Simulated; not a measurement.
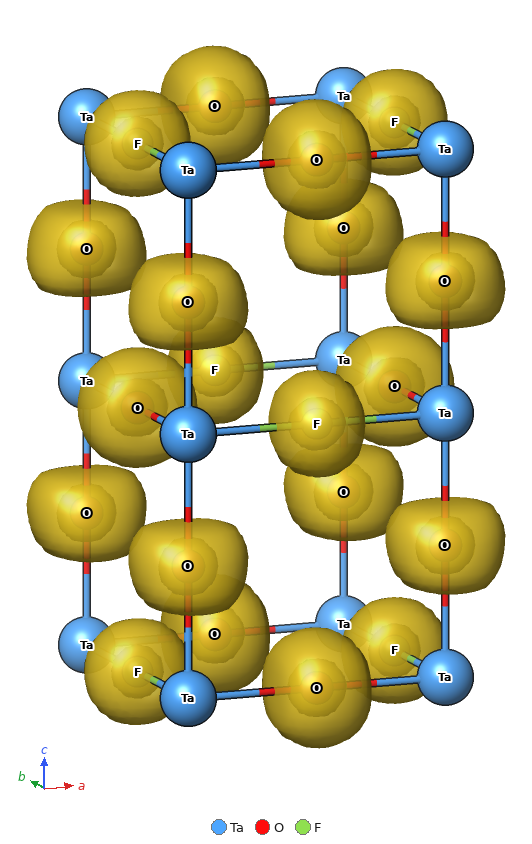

Figure 1: TaO$_{2}$F. Isosurface of the ELF at 0.75 (yellow), seen slightly off an axis. Core shells and regions of very low density are left out. Sticks mark near contacts.

Space group P4₂/mmc; a structure from a database of computed crystals, not necessarily the ambient phase; started from the database structure prototype, which need not be the ambient phase.

Method: DFT, HSE06, plane waves, PAW.

Identify the bonds, lone pairs and shells in this picture.

At this value the surface marks out two regions wrapped around F (the valence shell of each) and four regions wrapped around O (the valence shell of each), counted in one cell of 8 atoms. Any copies at cell faces, edges or corners count once. Along the contacts the grid gives the following. Ta–O (1.93 Å): the ELF peaks at about 0.85 in the valence shell of O, 0.6 Å from its nucleus, and drops to about 0.25 between the two atoms; no localised pair shows between them. Ta–F (1.97 Å): the ELF peaks at about 0.80 in the valence shell of F, 0.6 Å from its nucleus, and drops to about 0.15 between the two atoms; no localised pair shows between them.

Does the calculation make it a metal, or give it a gap?

It is gapped, with a Kohn–Sham gap of 3.6 eV on the k-point mesh, an upper bound to the gap of this method.

The HSE06 single point behind this (8 atoms in its input) took 71 s of wall time on 4 threads of Intel Xeon at 2.7 GHz, with a peak memory of 1.7 GiB. The command was `dft run input.yaml --threads 4 --pin off --max-ram 5529MiB --backend cpu --events-out ev --progress --plain --runs-dir out`. The host was shared, so the time is rough. The program was a development build.
